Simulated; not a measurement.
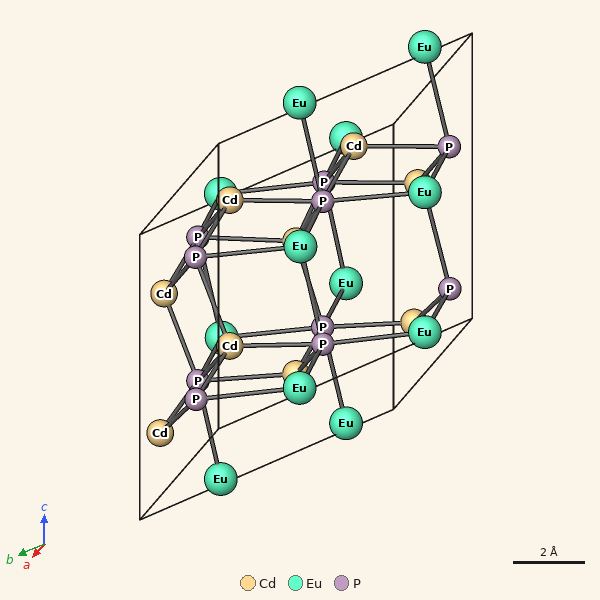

Ball-and-stick representation of a periodic structure, projected from a general direction. The supercell is drawn as a box. The host is EuCd₂P₂, in a cell of 20 sites, and the cell is neutral.

### What kind of defect was put in?

A cadmium vacancy. Around the empty site lie four P and three Cd at about 2.7 to 3.0 Å.

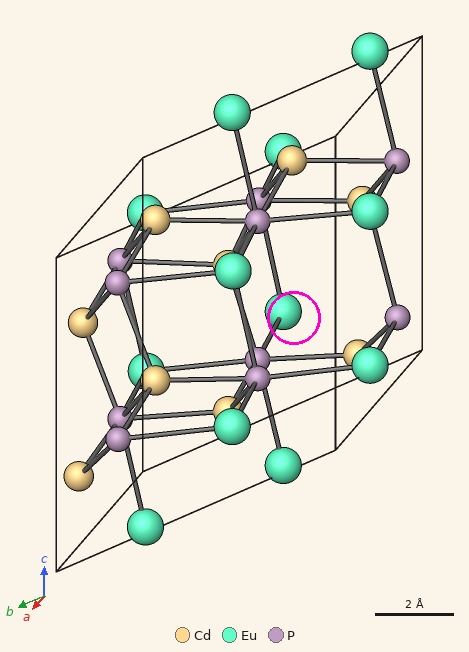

The same cell with a ring at the defect's site.

The atoms were relaxed in the host's cell with the program, DFT PBE, scalar-relativistic, plane waves, PAW.

The PBE relaxation behind this (19 atoms in its input) took 7.9 min on 8 threads of Arm Neoverse V1, with a peak memory of 3.9 GiB. The machine was shared, so the time is rough. The program was a development build.
